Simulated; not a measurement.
ScCu. A set of calculations on one system.

Space group Pm-3m.

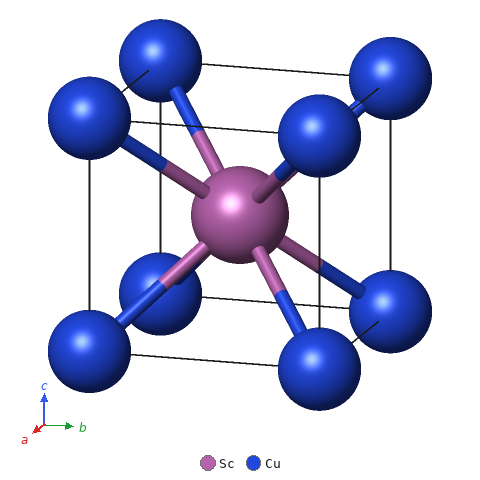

The conventional cell.

The calculation's input:

```
crystal:
  lattice:
    - [3.256, 0.0, 0.0]
    - [0.0, 3.256, 0.0]
    - [0.0, 0.0, 3.256]
  atoms:
    - { symbol: Sc, position: [0.5, 0.5, 0.5] }
    - { symbol: Cu, position: [0.0, 0.0, 0.0] }
basis:
  ecutwfc: 420
  fft_grid_basis: typed
kpoints:
  mp_grid: { grid: [10, 10, 10] }
hamiltonian:
  xc: pbe
  pseudopotentials: { kind: paw }
scf:
  occupations: { method: gaussian, width: 0.05 }
output:
  forces: true
  stress: true
  eigenvalues: true
  bader: true
  write_density: true
  volumetric_format: npy
  elf: true
```

Launched as:

```sh
dft run input.yaml --threads 1 --pin off --max-ram 2560MiB --backend cpu --events-out ev --progress --plain --runs-dir out
```

The picture shows the conventional cell (a = 3.26 Å, b = 3.26 Å, c = 3.26 Å, α = 90.00°, β = 90.00°, γ = 90.00°).

The calculation used DFT PBE, scalar-relativistic, plane waves, PAW.

Core electrons are frozen (PAW), so the maps are meaningful between the atoms, not at the nuclei.

Part 1: Bonding charge

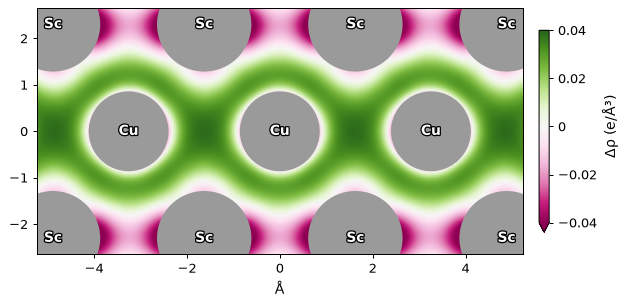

Bonding charge density, ρ(crystal) − Σ ρ(neutral atoms): a map on the (11̄0) plane of the conventional cell, with grey discs over the atomic cores. Cores are masked to 1.0 Å (Sc) and 0.9 Å (Cu).

Describe the bonding charge.

Cu–Sc (2.82 Å): Δρ is +0.03 e/Å³ at the midpoint.
- Sc–Sc (3.26 Å): Δρ is −0.018 e/Å³ at the midpoint.
- Cu–Cu (3.26 Å): Δρ is +0.04 e/Å³ at the midpoint.
- Over the whole cell, outside the masked cores, the largest gain, 0.04 e/Å³, lies 1.6 Å from a copper nucleus and 2.3 Å from a scandium one, and the largest loss lies at the edge of the masked core of Sc.
- In all about 0.23 e an atom is rearranged against the free atoms.

Part 2: Change of volume

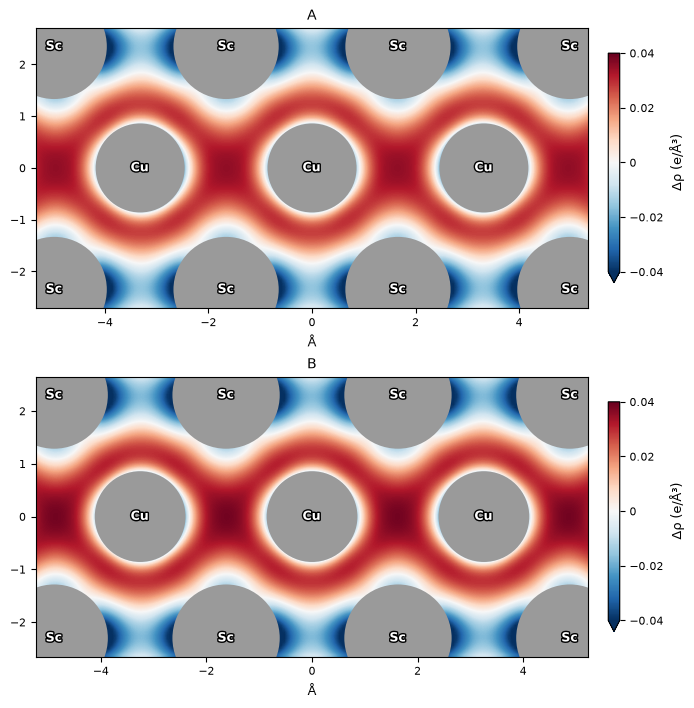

ScCu: deformation density on the (11̄0) plane of the conventional cell at two volumes, with the same fractional coordinates and one colour scale. Grey discs cover the cores. Panel A has 106 % of the volume of panel B.

What changes between the database cell and the scaled one?

From B to A, Cu–Sc goes from 2.82 to 2.88 Å, and Δρ at its midpoint from +0.03 to +0.02 e/Å³.
From B to A, Cu–Cu goes from 3.26 to 3.32 Å, and Δρ at its midpoint from +0.039 to +0.035 e/Å³.
The pressure is 0.3 GPa in B and −4.3 GPa in A.
The rearranged charge is 0.23 e an atom in B and 0.23 e in A.

Part 3: Moving an atom

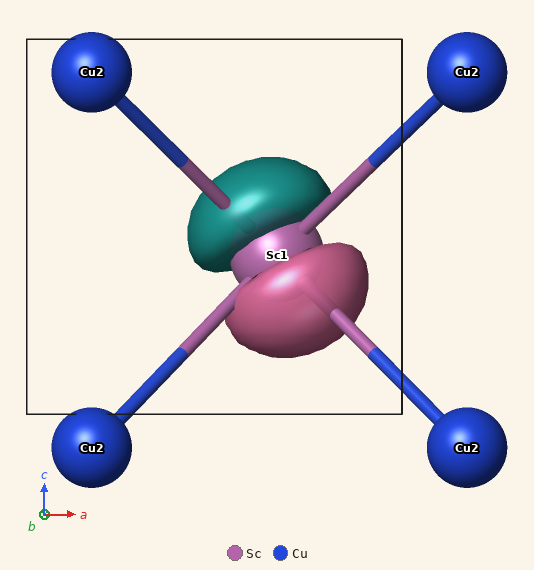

ScCu: one atom of the 2-atom cell (and its periodic copies) was moved a little. Density after less density before, teal at +0.2 and pink at −0.2 e/Å³, seen along the b axis; cell a = 3.26 Å, b = 3.26 Å, c = 3.26 Å, α = 90.00°, β = 90.00°, γ = 90.00°. The lobes lie largely inside the PAW sphere, where the density is a smoothed one.

Find the displaced atom and its direction.

Sc1 moved towards the teal lobe, up and to the left in the picture. In the run the shift was 0.05 Å roughly along [−1 0 2] in the axes of the cell drawn.

How much does the computed force on the atom change?

The force on it changes by 0.16 eV/Å along the move, against it: a stiffness of about 3.3 eV/Å² for this sublattice shift.

Part 4: Putting it together

The two pressures give a mean stiffness −ΔP/Δln V of about 80 GPa over this range, with the atoms held at their fractional positions.

Run times: 11 s (base cell), 9.8 s (scaled cell) and 40 s (moved atom), on 1 thread of Arm Neoverse V1, on a shared host.
